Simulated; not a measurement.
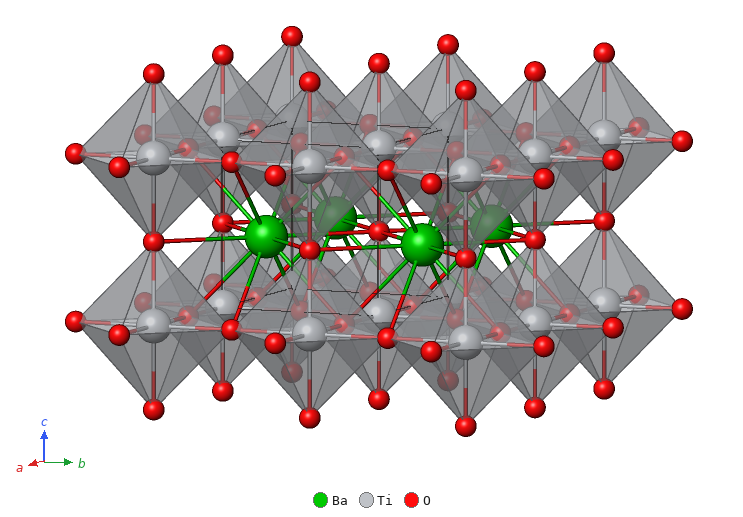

Polyhedral representation of a periodic structure, projected slightly off an axis. The picture spans 2×2×1 cells, one unit cell being drawn with solid lines. A few atoms beyond the faces are included. Cell: a = 3.970 Å, b = 3.970 Å, c = 3.930 Å, α = 90.00°, β = 90.00°, γ = 90.00°.

Describe the arrangement of the atoms.

Formula: BaTiO3. Strictly the space group is P4/mmm (No. 123, within 0.01 Å). It is a distorted form of a primitive cubic structure, space group Pm-3m (No. 221) within 0.25 Å: cubic perovskite. In the cell are 1 Ba, 1 Ti, 3 O, which makes 1 formula unit. The polyhedra are TiO6 octahedra; they share corners. The Ba atoms are each bonded to twelve O in a cuboctahedral arrangement at about 2.8 Å. Ti sits among six O in an octahedral arrangement at about 2.0 Å. Each O has four Ba and two Ti in a distorted octahedral arrangement (about 2.8 Å to Ba, 2.0 Å to Ti). The bonds build a three-dimensional framework.

Starting structure: a structure listed in the Materials Project. Later steps of the study changed the cell or its atoms. The program was used for an electronic-structure calculation on it.

The PBEsol single point behind this (5 atoms in its input) took 9.2 s (wall time) on one thread of Intel Xeon Platinum 8488C (Sapphire Rapids), with a peak memory of 0.46 GiB. Command: `dft run input.yaml --threads 1 --pin off --max-ram 2560MiB --backend cpu --events-out ev --progress --plain --runs-dir out`. The host was shared, and the program was a development build.
